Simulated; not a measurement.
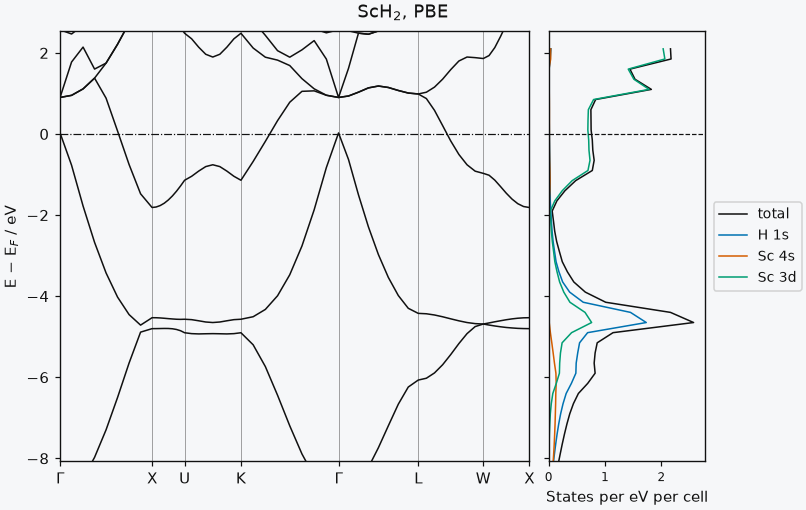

Band structure and density of states. Energies are counted from the Fermi level. The path runs straight from each named point to the next. The partial curves are projected on Löwdin-orthogonalised atomic shells.

Which Bravais lattice do the labels of the path belong to?

Answer. A face-centred cubic lattice: the path Γ–X–U–K–Γ–L–W–X runs through the special points of its Brillouin zone.

The input:

```
crystal:
  lattice:
    - [0.0, 2.400594, 2.400594]
    - [2.400594, 0.0, 2.400594]
    - [2.400594, 2.400594, 0.0]
  atoms:
    - { symbol: Sc, position: [0.0, 0.0, 0.0] }
    - { symbol: H, position: [0.25, 0.25, 0.25] }
    - { symbol: H, position: [0.75, 0.75, 0.75] }
  symmetry: { tolerance: 0.0003 }
kpoints:
  mp_grid: { grid: [12, 12, 12], shift: [0, 0, 0] }
  band_path:
    path:
      - [0.0, 0.0, 0.0]
      - [0.5, 0.0, 0.5]
      - [0.625, 0.25, 0.625]
      - [0.375, 0.375, 0.75]
      - [0.0, 0.0, 0.0]
      - [0.5, 0.5, 0.5]
      - [0.5, 0.25, 0.75]
      - [0.5, 0.0, 0.5]
    npoints: 8
magnetization:
  spin_polarized: false
scf:
  occupations: { method: fermi_dirac }
  lower_state_search: "off"
  max_iter: 200
hamiltonian:
  pseudopotentials: { kind: paw }
  xc: pbe
basis:
  ecutwfc: 420
  fft_grid_basis: typed
output:
  forces: true
  stress: true
  eigenvalues: true
  bader: true
  populations: true
  elf: true
  write_potential: true
  volumetric_format: npy
  dos:
    e_range: [-12, 8]
    de: 0.05
    projected: { site_lists: { H: [H], Sc: [Sc] } }
checkpoint:
  read: saved_state
```

Metal, semiconductor or insulator?

Answer. A metal: bands cross the Fermi level along this path.

Which states dominate at the Fermi level?

Answer. By projected weight, the states within 0.3 eV of the Fermi level are Sc 3d almost alone.

What is the density of states at the Fermi level?

Answer. The density of states at the Fermi level is about 0.76 per eV and cell (mean within 0.25 eV), or 0.25 per atom.

The run behind this (3 atoms in its input) took 11 s of wall time on one thread (processor not recorded). The program was a development build.
